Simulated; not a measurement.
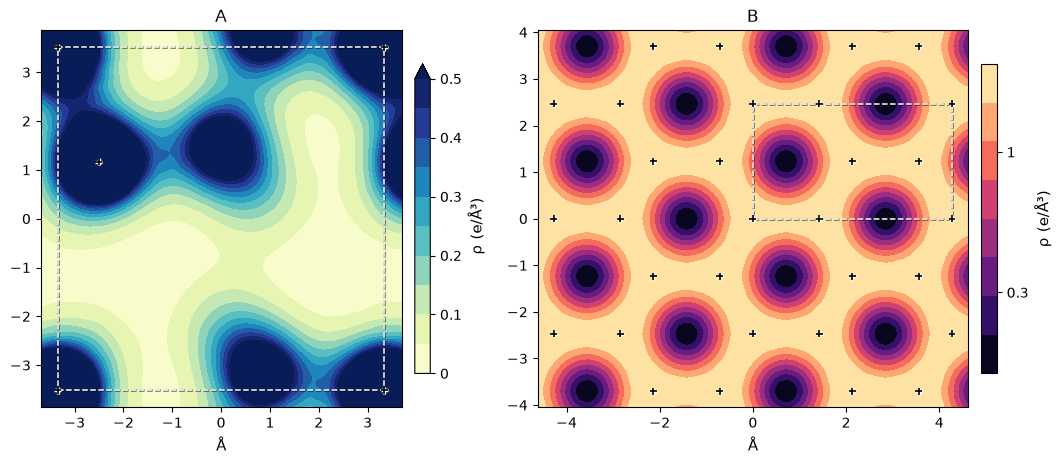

The valence electron density of 2 systems, each on a plane through atoms (crosses mark nuclei in the plane).

Method: DFT PBE, scalar-relativistic, plane waves, PAW.

System 1: Ge, the (100) plane of the calculation cell. Space group P2₁; a point of a scan over the structure, not its minimum; a cell that goes back to a database of computed crystals (as listed there, or changed since), not necessarily the ambient phase; not relaxed (largest force 0.5 eV/Å); PAW files of the earlier set (soft_1).

```
CELL_PARAMETERS angstrom
-4.05849 0.00000 0.00000
0.00000 0.00000 -6.69306
0.00000 -7.02950 0.00000
ATOMIC_POSITIONS crystal
Ge 0.07762 0.93721 0.35574
Ge 0.57762 0.93721 0.85574
Ge 0.42238 0.43721 0.14426
Ge 0.92238 0.43721 0.64426
Ge 0.92238 0.56279 0.31093
Ge 0.42238 0.56279 0.81093
Ge 0.57762 0.06279 0.18907
Ge 0.07762 0.06279 0.68907
```

System 2: C, the (001) plane of the conventional cell. Space group C2/m; a point of a scan over the structure, not its minimum; a cell that goes back to a database of computed crystals (as listed there, or changed since), not necessarily the ambient phase; PAW files of the earlier set (soft_1).

```cif
data_structure
_symmetry_space_group_name_H-M 'P 1'
_symmetry_Int_Tables_number 1
_cell_length_a 4.2721
_cell_length_b 2.4666
_cell_length_c 8.7070
_cell_angle_alpha 90.000
_cell_angle_beta 90.000
_cell_angle_gamma 90.000
_cell_volume 91.75
loop_
_atom_site_label
_atom_site_type_symbol
_atom_site_fract_x
_atom_site_fract_y
_atom_site_fract_z
_atom_site_occupancy
C1 C 0.18328 0.00000 0.73069 1
C2 C 0.68328 0.50000 0.73069 1
C3 C 0.48338 0.00000 0.26931 1
C4 C 0.98338 0.50000 0.26931 1
C5 C 0.81672 0.00000 0.26931 1
C6 C 0.31672 0.50000 0.26931 1
C7 C 0.51662 0.00000 0.73069 1
C8 C 0.01662 0.50000 0.73069 1
```

Q: Which map belongs to which system?

A: Panel A is system 1, Ge: the plane holds Ge. Ge–Ge (2.49 Å): ρ is about 0.48 e/Å³ halfway. Panel B is system 2, C: the plane holds C. C–C (1.42 Å): ρ is about 2 e/Å³ halfway.

Run times: of two timed runs behind this (PBE single point; inputs of 4 to 8 atoms), the shorter needed 10 s of wall time and the longer 56 s, on 4 threads of Intel Xeon Platinum 8259CL (Skylake/Cascade Lake). Launch command: `dft run input.yaml --threads 4 --pin off --max-ram 8192MiB --backend cpu --events-out ev --progress --plain --runs-dir out`. The hosts were shared, and the program was a development build.
